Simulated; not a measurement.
# Hg: single points about a listed cell

A set of self-consistent runs on Hg under further strains and shifts, swapped elements, distortions that keep the symmetry, other functionals, to map its energy surface near the listed cell.

Program: an electronic-structure code. Level of theory: DFT PBEsol, scalar-relativistic, plane waves, PAW. These are calculated values, not measurements.

1 further run of the same task is left out (set aside as unsound or not needed).

## Step 1: The structure to begin with

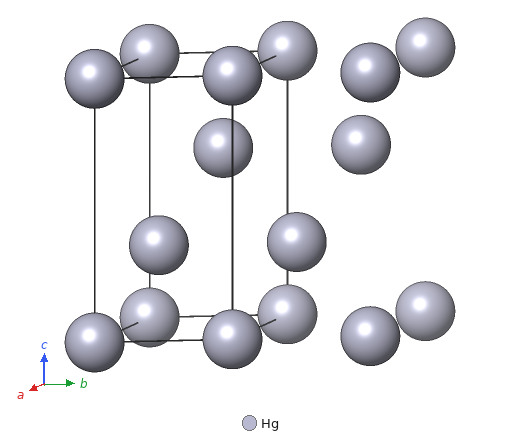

The starting structure, seen slightly off an axis (mercury light grey). 1×2×1 cells are drawn. Atoms on the faces are drawn again on the opposite ones. The cell drawn here is the conventional one.

Coordinates:

```cif
data_structure
_symmetry_space_group_name_H-M 'P 1'
_symmetry_Int_Tables_number 1
_cell_length_a 2.9969
_cell_length_b 2.9969
_cell_length_c 2.9969
_cell_angle_alpha 70.517
_cell_angle_beta 70.517
_cell_angle_gamma 70.517
_cell_volume 23.16
loop_
_atom_site_label
_atom_site_type_symbol
_atom_site_fract_x
_atom_site_fract_y
_atom_site_fract_z
_atom_site_occupancy
Hg1 Hg 0.00000 0.00000 0.00000 1
```

The structure comes from the Crystallography Open Database.

## Step 2: Functional and cell changed: r2SCAN

What differs from the listed cell: strain xx, yy, zz, yz, xz, xy = +0.7, +0.7, +0.7, +0.0, +0.0, +0.0 %.

input.yaml reads:

```yaml
crystal:
  lattice:
    - [1.7422834585, 1.0059078238, 2.2498614]
    - [-1.7422834585, 1.0059078238, 2.2498614]
    - [0.0, -2.0118156475, 2.2498614]
  atoms:
    - { symbol: Hg, position: [0.0, 0.0, 0.0] }
basis:
  ecutwfc: 500
kpoints:
  mp_grid: { grid: [15, 15, 15] }
hamiltonian:
  xc: r2scan
scf:
  occupations: { method: gaussian, width: 0.1 }
output:
  forces: true
  stress: true
  eigenvalues: true
  populations: true
```

The program printed, cut to the lines that bear on the results:

```text
Warning: RAYON_NUM_THREADS=1 ignored (pool sized by the plan → 1); use --threads N
[...]
Pseudopotentials: kind: paw
Pseudopotential: Hg, paw, valence charge 20, recommended cutoff 500 eV (meta_gga), Hg.paw
Functional definition: r2SCAN
[...]
Crystal: 1 atoms, lattice volume = 23.658 Å³
Basis set: ecut = 500 eV, 609 PW (Γ), exchange–correlation on 96×96×96 points (64 copies of the dense FFT grid, shifted against one another)
Bands: 14, of which v1, the nominal top of the filled ones, is band 10 counted from 1 (9 counted from 0)
Symmetry: 12 space group operations
Space group: R-3m (ITA 166), of the structure as read, at distance tolerance 2.9e-5 Å
k-points: 344 of 3375
[...]
SCF iter   1: F=—  HF=-13827.794273 eV  |F-HF|=—  |Δ(HF+E_count)|=         —  Δρ=8.70e-3  dr2=1.90e-2  dr2_τ=3.17e-3  ethr=1.77e-3  ⟨swp⟩=5.2  Hψ=25132  notcnv=0
[...]
SCF iter   6: F=-13827.790073 eV  HF=-13827.790073 eV  |F-HF|=6.00e-10  |Δ(HF+E_count)|=   1.94e-8  Δρ=1.43e-6  dr2=2.61e-10  dr2_τ=6.62e-11  ethr=3.46e-11  ⟨swp⟩=2.0  Hψ=15522  notcnv=0
[...]
SCF converged after 6 iterations
Free energy (F): -13827.790073 eV
[...]
E sigma→0 (E₀):  -13827.789353 eV
Entropy (-TS):   -0.001441 eV (-1.441 meV/atom)
Fermi energy:    14.841700 eV
[...]
--- Forces (eV/Å), atoms counted from 1 ---
  atom   1  Hg    -0.00000000    -0.00000000    -0.00000000
[...]
--- Stress (GPa, compression-positive) ---
        3.338538       0.000000       0.000000
        0.000000       3.338538      -0.000000
        0.000000      -0.000000       2.361157
  P = ⅓ Tr σ = 3.0127 GPa (30.127 kbar)
--- Band table (eV; the first three rows and the last of 344) ---
  k-point 0: bands = ["-102.5954", "-50.4015", "-50.3969", "-50.3969", "5.3502", "6.6285", "6.6285", "7.9275", "8.0801", "8.0801", "27.0160", "27.5124", "27.5124", "32.4741"]
[...]
--- Löwdin populations: 1 site ---
  site symbol       q [e]
     0     Hg     19.6968
  spilling = 0.015160 (of n_electrons = 20.000000)
```

Run time: 11 s. Hardware: 1 thread of an x86-64 CPU, shared host; peak memory 0.51 GiB.

By site:

| atom | Löwdin electrons |
| --- | --- |
| Hg1 | 19.70 |

The Löwdin counts miss 0.30 of the 20 electrons, which the atomic orbitals do not span, so they are no charges.

## Step 3: Substitution of an element, cell strained: Hg → Mg, first probe

Against the listed cell: Mg takes all sites of Hg, and lengths are scaled by 1.041 as a first guess of the size; strain xx, yy, zz, yz, xz, xy = -1.2, -1.2, -1.2, +0.0, +0.0, +0.0 %.

input.yaml reads:

```yaml
crystal:
  lattice:
    - [1.7787857604, 1.0269824376, 2.2969978861]
    - [-1.7787857604, 1.0269824376, 2.2969978861]
    - [0.0, -2.0539648752, 2.2969978861]
  atoms:
    - { symbol: Mg, position: [0.0, 0.0, 0.0] }
basis:
  ecutwfc: 420
kpoints:
  mp_grid: { grid: [6, 6, 6] }
hamiltonian:
  xc: pbesol
scf:
  occupations: { method: gaussian, width: 0.1 }
output:
  forces: true
  stress: true
  eigenvalues: true
```

The program printed, cut to the lines that bear on the results:

```text
Warning: RAYON_NUM_THREADS=1 ignored (pool sized by the plan → 1); use --threads N
[...]
[... 1 set-up line as earlier in the session ...]
Pseudopotential: Mg, paw, valence charge 10, recommended cutoff 420 eV (normal), Mg.paw
Functional definition: PBEsol
[...]
Crystal: 1 atoms, lattice volume = 25.177 Å³
Basis set: ecut = 420 eV, 481 PW (Γ), exchange–correlation on 48×48×48 points (8 copies of the dense FFT grid, shifted against one another)
Bands: 9, of which v1, the nominal top of the filled ones, is band 5 counted from 1 (4 counted from 0)
[... 2 set-up lines as earlier in the session ...]
k-points: 32 of 216
[...]
SCF iter   1: F=—  HF=-1911.936428 eV  |F-HF|=—  |Δ(HF+E_count)|=         —  Δρ=1.78e-3  dr2=3.32e-4  ethr=1.77e-3  ⟨swp⟩=5.4  Hψ=2005  notcnv=0
[...]
SCF iter   6: F=-1911.936059 eV  HF=-1911.936059 eV  |F-HF|=1.27e-10  |Δ(HF+E_count)|=   2.24e-9  Δρ=8.65e-7  dr2=1.39e-10  ethr=4.29e-11  ⟨swp⟩=1.6  Hψ=956  notcnv=0
[...]
SCF converged after 6 iterations
Free energy (F): -1911.936059 eV
[...]
E sigma→0 (E₀):  -1911.934689 eV
Entropy (-TS):   -0.002740 eV (-2.740 meV/atom)
Fermi energy:    5.084464 eV
[...]
--- Forces (eV/Å), atoms counted from 1 ---
  atom   1  Mg     0.00000000     0.00000000    -0.00000000
[...]
--- Stress (GPa, compression-positive) ---
       -3.400120      -0.000000      -0.000000
       -0.000000      -3.400120      -0.000000
       -0.000000       0.000000       2.157433
  P = ⅓ Tr σ = -1.5476 GPa (-15.476 kbar)
--- Band table (eV; the first three rows and the last of 32) ---
  k-point 0: bands = ["-70.9051", "-37.8350", "-37.8350", "-37.8278", "-1.6740", "14.8831", "14.8831", "16.3096", "16.3096"]
[...]
```

It took 0.49 s on 1 thread of an x86-64 CPU, shared host; peak memory 0.31 GiB.

## Step 4: One element swapped, cell strained: Hg → Mg

input.yaml: that of step 3 with these lines changed.

```diff
@@ -10,3 +10,3 @@
 kpoints:
-  mp_grid: { grid: [6, 6, 6] }
+  mp_grid: { grid: [15, 15, 15] }
 hamiltonian:
@@ -19 +19,2 @@
   eigenvalues: true
+  populations: true
```

The program printed, cut to the lines that bear on the results:

```text
Warning: RAYON_NUM_THREADS=1 ignored (pool sized by the plan → 1); use --threads N
[...]
[... 3 set-up lines as earlier in the session ...]
[...]
Crystal: 1 atoms, lattice volume = 25.177 Å³
Basis set: ecut = 420 eV, 481 PW (Γ), exchange–correlation on 48×48×48 points (8 copies of the dense FFT grid, shifted against one another)
Bands: 9, of which v1, the nominal top of the filled ones, is band 5 counted from 1 (4 counted from 0)
[... 2 set-up lines as earlier in the session ...]
k-points: 344 of 3375
[...]
SCF iter   1: F=—  HF=-1911.913406 eV  |F-HF|=—  |Δ(HF+E_count)|=         —  Δρ=1.79e-3  dr2=3.37e-4  ethr=1.77e-3  ⟨swp⟩=5.4  Hψ=21588  notcnv=0
[...]
SCF iter   6: F=-1911.913030 eV  HF=-1911.913030 eV  |F-HF|=2.27e-11  |Δ(HF+E_count)|=  1.87e-10  Δρ=4.03e-7  dr2=2.71e-11  ethr=4.62e-11  ⟨swp⟩=1.6  Hψ=9858  notcnv=0
[...]
SCF converged after 6 iterations
Free energy (F): -1911.913030 eV
[...]
E sigma→0 (E₀):  -1911.911791 eV
Entropy (-TS):   -0.002478 eV (-2.478 meV/atom)
Fermi energy:    4.812737 eV
[...]
--- Forces (eV/Å), atoms counted from 1 ---
  atom   1  Mg    -0.00000000     0.00000000    -0.00000000
[...]
--- Stress (GPa, compression-positive) ---
       -3.932085      -0.000000      -0.000000
       -0.000000      -3.932085      -0.000000
       -0.000000       0.000000       3.475400
  P = ⅓ Tr σ = -1.4629 GPa (-14.629 kbar)
--- Band table (eV; the first three rows and the last of 344) ---
  k-point 0: bands = ["-70.9072", "-37.8374", "-37.8374", "-37.8299", "-1.6743", "14.8826", "14.8826", "16.3090", "16.3090"]
[...]
--- Löwdin populations: 1 site ---
  site symbol       q [e]
     0     Mg      9.5015
  spilling = 0.049846 (of n_electrons = 10.000000)
```

Run time: 3.7 s. Hardware: 1 thread of an x86-64 CPU, shared host; peak memory 0.4 GiB.

By site:

| atom | Löwdin electrons |
| --- | --- |
| Mg1 | 9.50 |

The Löwdin counts miss 0.50 of the 10 electrons, which the atomic orbitals do not span, so they are no charges.

## Step 5: A change within the space group

Against the listed cell: strain xx, yy, zz, yz, xz, xy = -2.9, -2.9, -1.4, +0.0, +0.0, +0.0 %.

input.yaml reads:

```yaml
crystal:
  lattice:
    - [1.6799515421, 0.9699204751, 2.20288038]
    - [-1.6799515421, 0.9699204751, 2.20288038]
    - [0.0, -1.9398409501, 2.20288038]
  atoms:
    - { symbol: Hg, position: [0.0, 0.0, 0.0] }
basis:
  ecutwfc: 420
kpoints:
  mp_grid: { grid: [15, 15, 15] }
hamiltonian:
  xc: pbesol
scf:
  occupations: { method: gaussian, width: 0.1 }
output:
  forces: true
  stress: true
  eigenvalues: true
```

The program printed, cut to the lines that bear on the results:

```text
Warning: RAYON_NUM_THREADS=1 ignored (pool sized by the plan → 1); use --threads N
[...]
[... 1 set-up line as earlier in the session ...]
Pseudopotential: Hg, paw, valence charge 20, recommended cutoff 420 eV (normal), Hg.paw
[... 1 set-up line as earlier in the session ...]
[...]
Crystal: 1 atoms, lattice volume = 21.536 Å³
Basis set: ecut = 420 eV, 421 PW (Γ), exchange–correlation on 40×40×40 points (8 copies of the dense FFT grid, shifted against one another)
Bands: 14, of which v1, the nominal top of the filled ones, is band 10 counted from 1 (9 counted from 0)
[... 1 set-up line as earlier in the session ...]
Space group: R-3m (ITA 166), of the structure as read, at distance tolerance 2.8e-5 Å
k-points: 344 of 3375
[...]
SCF iter   1: F=—  HF=-13667.981117 eV  |F-HF|=—  |Δ(HF+E_count)|=         —  Δρ=3.37e-3  dr2=2.08e-3  ethr=1.77e-3  ⟨swp⟩=4.9  Hψ=24260  notcnv=0
[...]
SCF iter   6: F=-13667.980769 eV  HF=-13667.980769 eV  |F-HF|=9.09e-11  |Δ(HF+E_count)|=   1.92e-9  Δρ=7.92e-7  dr2=1.21e-10  ethr=2.73e-11  ⟨swp⟩=1.8  Hψ=14618  notcnv=0
[...]
SCF converged after 6 iterations
Free energy (F): -13667.980769 eV
[...]
E sigma→0 (E₀):  -13667.980051 eV
Entropy (-TS):   -0.001435 eV (-1.435 meV/atom)
Fermi energy:    16.669359 eV
[...]
--- Forces (eV/Å), atoms counted from 1 ---
  atom   1  Hg    -0.00000000     0.00000000     0.00000000
[...]
--- Stress (GPa, compression-positive) ---
        5.207773      -0.000000       0.000000
       -0.000000       5.207773       0.000000
        0.000000       0.000000       5.709532
  P = ⅓ Tr σ = 5.3750 GPa (53.750 kbar)
--- Band table (eV; the first three rows and the last of 344) ---
  k-point 0: bands = ["-98.5084", "-46.8673", "-46.8588", "-46.8588", "6.6440", "8.5960", "8.5960", "10.0054", "10.2433", "10.2433", "28.5272", "29.6305", "29.6305", "34.6472"]
[...]
```

Wall time 3.5 s (1 thread of an x86-64 CPU, shared host); peak memory 0.43 GiB.

## Step 6: A distortion of lower symmetry

What differs from the listed cell: strain xx, yy, zz, yz, xz, xy = +1.1, +0.0, -0.8, -0.4, -0.8, +1.0 %.

input.yaml reads:

```yaml
crystal:
  lattice:
    - [1.7418758311, 1.0056678347, 2.1992923141]
    - [-1.7558736894, 0.9717944258, 2.225276921]
    - [-0.0363341618, -2.0065489404, 2.2252892049]
  atoms:
    - { symbol: Hg, position: [0.0, 0.0, 0.0] }
basis:
  ecutwfc: 420
kpoints:
  mp_grid: { grid: [14, 14, 14] }
hamiltonian:
  xc: pbesol
scf:
  occupations: { method: gaussian, width: 0.1 }
output:
  forces: true
  stress: true
  eigenvalues: true
  populations: true
```

The program printed, cut to the lines that bear on the results:

```text
Warning: 2 symmetry operations that the atoms keep within the bar at which the run's group was sought (crystal.symmetry.tolerance 1.0e-5, or twice it) were not taken beside the 2 unitary ones that the detection took (of a slab, those that keep its plane). If the more symmetric cell is [...]
Warning: RAYON_NUM_THREADS=1 ignored (pool sized by the plan → 1); use --threads N
[...]
[... 3 set-up lines as earlier in the session ...]
[...]
Crystal: 1 atoms, lattice volume = 23.219 Å³
Basis set: ecut = 420 eV, 437 PW (Γ), exchange–correlation on 40×48×48 points (8 copies of the dense FFT grid, shifted against one another)
Bands: 14, of which v1, the nominal top of the filled ones, is band 10 counted from 1 (9 counted from 0)
Symmetry: 2 space group operations
k-points: 1376 of 2744
[...]
SCF iter   1: F=—  HF=-13668.013725 eV  |F-HF|=—  |Δ(HF+E_count)|=         —  Δρ=3.46e-3  dr2=2.76e-3  ethr=1.77e-3  ⟨swp⟩=5.0  Hψ=97396  notcnv=0
[...]
SCF iter   6: F=-13668.013185 eV  HF=-13668.013185 eV  |F-HF|=1.07e-10  |Δ(HF+E_count)|=   3.08e-9  Δρ=8.56e-7  dr2=1.59e-10  ethr=4.37e-11  ⟨swp⟩=1.9  Hψ=61165  notcnv=0
[...]
SCF converged after 6 iterations
Free energy (F): -13668.013185 eV
[...]
E sigma→0 (E₀):  -13668.012558 eV
Entropy (-TS):   -0.001254 eV (-1.254 meV/atom)
Fermi energy:    15.028481 eV
[...]
--- Forces (eV/Å), atoms counted from 1 ---
  atom   1  Hg     0.00000000     0.00000000     0.00000000
[...]
--- Stress (GPa, compression-positive) ---
        1.034560      -0.073411       0.232121
       -0.073411       1.119231       0.134165
        0.232121       0.134165       0.966612
  P = ⅓ Tr σ = 1.0401 GPa (10.401 kbar)
--- Band table (eV; the first three rows and the last of 1376) ---
  k-point 0: bands = ["-99.9277", "-48.2922", "-48.2852", "-48.2843", "5.6819", "7.2100", "7.2961", "8.6363", "8.7749", "8.8358", "26.6575", "27.2902", "27.4191", "31.9981"]
[...]
--- Löwdin populations: 1 site ---
  site symbol       q [e]
     0     Hg     19.6710
  spilling = 0.016450 (of n_electrons = 20.000000)
```

Wall time 19 s (1 thread of an x86-64 CPU, shared host); peak memory 0.68 GiB.

Site by site:

| atom | Löwdin electrons |
| --- | --- |
| Hg1 | 19.67 |

The Löwdin counts miss 0.33 of the 20 electrons, which the atomic orbitals do not span, so they are no charges.

## Step 7: A change within the space group

What differs from the listed cell: strain xx, yy, zz, yz, xz, xy = -4.1, -4.1, -2.6, +0.0, +0.0, +0.0 %.

input.yaml reads:

```yaml
crystal:
  lattice:
    - [1.6586898365, 0.9576450237, 2.17542452]
    - [-1.6586898365, 0.9576450237, 2.17542452]
    - [0.0, -1.9152900472, 2.17542452]
  atoms:
    - { symbol: Hg, position: [0.0, 0.0, 0.0] }
basis:
  ecutwfc: 420
kpoints:
  mp_grid: { grid: [15, 15, 15] }
hamiltonian:
  xc: pbesol
scf:
  occupations: { method: gaussian, width: 0.1 }
output:
  forces: true
  stress: true
  eigenvalues: true
  populations: true
```

The program printed, cut to the lines that bear on the results:

```text
Warning: RAYON_NUM_THREADS=1 ignored (pool sized by the plan → 1); use --threads N
[...]
[... 3 set-up lines as earlier in the session ...]
[...]
Crystal: 1 atoms, lattice volume = 20.733 Å³
Basis set: ecut = 420 eV, 415 PW (Γ), exchange–correlation on 40×40×40 points (8 copies of the dense FFT grid, shifted against one another)
Bands: 14, of which v1, the nominal top of the filled ones, is band 10 counted from 1 (9 counted from 0)
[... 1 set-up line as earlier in the session ...]
Space group: R-3m (ITA 166), of the structure as read, at distance tolerance 2.7e-5 Å
k-points: 344 of 3375
[...]
SCF iter   1: F=—  HF=-13667.945916 eV  |F-HF|=—  |Δ(HF+E_count)|=         —  Δρ=3.29e-3  dr2=1.68e-3  ethr=1.77e-3  ⟨swp⟩=4.9  Hψ=24198  notcnv=0
[...]
SCF iter   6: F=-13667.945685 eV  HF=-13667.945685 eV  |F-HF|=4.00e-11  |Δ(HF+E_count)|=   1.11e-9  Δρ=5.27e-7  dr2=5.20e-11  ethr=1.59e-11  ⟨swp⟩=1.7  Hψ=15125  notcnv=0
[...]
SCF converged after 6 iterations
Free energy (F): -13667.945685 eV
[...]
E sigma→0 (E₀):  -13667.944798 eV
Entropy (-TS):   -0.001774 eV (-1.774 meV/atom)
Fermi energy:    17.547785 eV
[...]
--- Forces (eV/Å), atoms counted from 1 ---
  atom   1  Hg     0.00000000     0.00000000     0.00000000
[...]
--- Stress (GPa, compression-positive) ---
        8.124996       0.000000       0.000000
        0.000000       8.124996       0.000000
        0.000000       0.000000      10.044923
  P = ⅓ Tr σ = 8.7650 GPa (87.650 kbar)
--- Band table (eV; the first three rows and the last of 344) ---
  k-point 0: bands = ["-97.7532", "-46.1065", "-46.0998", "-46.0998", "7.1570", "9.2633", "9.2633", "10.7737", "11.0333", "11.0333", "29.4391", "30.7259", "30.7259", "35.9239"]
[...]
--- Löwdin populations: 1 site ---
  site symbol       q [e]
     0     Hg     19.6159
  spilling = 0.019207 (of n_electrons = 20.000000)
```

It took 4.5 s on 1 thread of an x86-64 CPU, shared host; peak memory 0.41 GiB.

Per atom:

| atom | Löwdin electrons |
| --- | --- |
| Hg1 | 19.62 |

The Löwdin counts miss 0.38 of the 20 electrons, which the atomic orbitals do not span, so they are no charges.

## Step 8: A change within the space group

Against the listed cell: strain xx, yy, zz, yz, xz, xy = -4.4, -4.4, +1.6, +0.0, +0.0, +0.0 %.

input.yaml reads:

```yaml
crystal:
  lattice:
    - [1.6538977353, 0.9548783027, 2.26976634]
    - [-1.6538977353, 0.9548783027, 2.26976634]
    - [0.0, -1.9097566053, 2.26976634]
  atoms:
    - { symbol: Hg, position: [0.0, 0.0, 0.0] }
basis:
  ecutwfc: 420
kpoints:
  mp_grid: { grid: [15, 15, 15] }
hamiltonian:
  xc: pbesol
scf:
  occupations: { method: gaussian, width: 0.1 }
output:
  forces: true
  stress: true
  eigenvalues: true
```

The program printed, cut to the lines that bear on the results:

```text
Warning: RAYON_NUM_THREADS=1 ignored (pool sized by the plan → 1); use --threads N
[...]
[... 3 set-up lines as earlier in the session ...]
[...]
Crystal: 1 atoms, lattice volume = 21.507 Å³
Basis set: ecut = 420 eV, 427 PW (Γ), exchange–correlation on 40×40×40 points (8 copies of the dense FFT grid, shifted against one another)
Bands: 14, of which v1, the nominal top of the filled ones, is band 10 counted from 1 (9 counted from 0)
[... 2 set-up lines as earlier in the session ...]
k-points: 344 of 3375
[...]
SCF iter   1: F=—  HF=-13667.981761 eV  |F-HF|=—  |Δ(HF+E_count)|=         —  Δρ=3.49e-3  dr2=2.38e-3  ethr=1.77e-3  ⟨swp⟩=4.9  Hψ=24304  notcnv=0
[...]
SCF iter   6: F=-13667.981288 eV  HF=-13667.981288 eV  |F-HF|=1.09e-10  |Δ(HF+E_count)|=   2.40e-9  Δρ=8.76e-7  dr2=1.44e-10  ethr=3.49e-11  ⟨swp⟩=1.7  Hψ=15046  notcnv=0
[...]
SCF converged after 6 iterations
Free energy (F): -13667.981288 eV
[...]
E sigma→0 (E₀):  -13667.980373 eV
Entropy (-TS):   -0.001830 eV (-1.830 meV/atom)
Fermi energy:    16.682235 eV
[...]
--- Forces (eV/Å), atoms counted from 1 ---
  atom   1  Hg     0.00000000     0.00000000     0.00000000
[...]
--- Stress (GPa, compression-positive) ---
        4.557547      -0.000000       0.000000
        0.000000       4.557547       0.000000
       -0.000000       0.000000       4.914526
  P = ⅓ Tr σ = 4.6765 GPa (46.765 kbar)
--- Band table (eV; the first three rows and the last of 344) ---
  k-point 0: bands = ["-98.4614", "-46.8208", "-46.8156", "-46.8156", "6.6786", "8.7888", "8.7888", "9.8842", "10.2120", "10.2120", "28.7746", "30.0265", "30.0265", "35.0495"]
[...]
```

It took 3.7 s on 1 thread of an x86-64 CPU, shared host; peak memory 0.43 GiB.

## Step 9: A distortion that keeps the symmetry

What differs from the listed cell: strain xx, yy, zz, yz, xz, xy = +1.3, +1.3, +2.8, +0.0, +0.0, +0.0 %.

input.yaml: that of step 8 with these lines changed.

```diff
@@ -2,5 +2,5 @@
   lattice:
-    - [1.6538977353, 0.9548783027, 2.26976634]
-    - [-1.6538977353, 0.9548783027, 2.26976634]
-    - [0.0, -1.9097566053, 2.26976634]
+    - [1.7530267614, 1.0121104726, 2.29724454]
+    - [-1.7530267614, 1.0121104726, 2.29724454]
+    - [0.0, -2.0242209451, 2.29724454]
   atoms:
```

The program printed, cut to the lines that bear on the results:

```text
Warning: RAYON_NUM_THREADS=1 ignored (pool sized by the plan → 1); use --threads N
[...]
[... 3 set-up lines as earlier in the session ...]
[...]
Crystal: 1 atoms, lattice volume = 24.455 Å³
Basis set: ecut = 420 eV, 475 PW (Γ), exchange–correlation on 48×48×48 points (8 copies of the dense FFT grid, shifted against one another)
Bands: 14, of which v1, the nominal top of the filled ones, is band 10 counted from 1 (9 counted from 0)
[... 2 set-up lines as earlier in the session ...]
k-points: 344 of 3375
[...]
SCF iter   1: F=—  HF=-13668.005875 eV  |F-HF|=—  |Δ(HF+E_count)|=         —  Δρ=3.69e-3  dr2=3.85e-3  ethr=1.77e-3  ⟨swp⟩=5.0  Hψ=24418  notcnv=0
[...]
SCF iter   6: F=-13668.004989 eV  HF=-13668.004989 eV  |F-HF|=7.28e-12  |Δ(HF+E_count)|=   1.20e-9  Δρ=3.80e-7  dr2=3.02e-11  ethr=2.32e-11  ⟨swp⟩=1.9  Hψ=15207  notcnv=0
[...]
SCF converged after 6 iterations
Free energy (F): -13668.004989 eV
[...]
E sigma→0 (E₀):  -13668.004158 eV
Entropy (-TS):   -0.001663 eV (-1.663 meV/atom)
Fermi energy:    13.982927 eV
[...]
--- Forces (eV/Å), atoms counted from 1 ---
  atom   1  Hg     0.00000000    -0.00000000     0.00000000
[...]
--- Stress (GPa, compression-positive) ---
       -0.956089      -0.000000      -0.000000
       -0.000000      -0.956089      -0.000000
        0.000000      -0.000000      -2.589488
  P = ⅓ Tr σ = -1.5006 GPa (-15.006 kbar)
--- Band table (eV; the first three rows and the last of 344) ---
  k-point 0: bands = ["-100.8261", "-49.1980", "-49.1887", "-49.1887", "5.0802", "6.5279", "6.5279", "7.6424", "7.8161", "7.8161", "25.6445", "26.1675", "26.1675", "30.6276"]
[...]
```

It took 3.9 s on 1 thread of an x86-64 CPU, shared host; peak memory 0.45 GiB.

## Step 10: Summary of results

| step | case | energy (meV/atom) | pressure (GPa) | largest force (eV/Å) | gap on the mesh (eV) |
| --- | --- | --- | --- | --- | --- |
| 2 | functional and cell changed: r2SCAN | n/a | 3.0 | 0.00 | 0.00 |
| 4 | one element swapped, cell strained: Hg → Mg | n/a | -1.5 | 0.00 | 0.00 |
| 5 | a change within the space group | +0.0 | 5.4 | 0.00 | 0.00 |
| 6 | a distortion of lower symmetry | -32.5* | 1.0 | 0.00 | 0.00 |
| 7 | a change within the space group | +35.3 | 8.8 | 0.00 | 0.00 |
| 8 | a change within the space group | -0.3 | 4.7 | 0.00 | 0.00 |
| 9 | a distortion that keeps the symmetry | -24.1 | -1.5 | 0.00 | 0.00 |

Energies are counted from step 5, with the smearing taken to zero; a star marks another k mesh, which can shift energies by itself, so starred rows don't rank against the others. Other atoms or functionals have another zero of energy (n/a). A gap of 0.00 means none on the mesh at this level.

In words: The pressure is 8.8 GPa in the smallest cell and -1.5 GPa in the largest; between them shape and moved atoms count too. The distorted cells of the listed formula and level show no gap on the mesh. Spin-orbit coupling is left out for Hg.
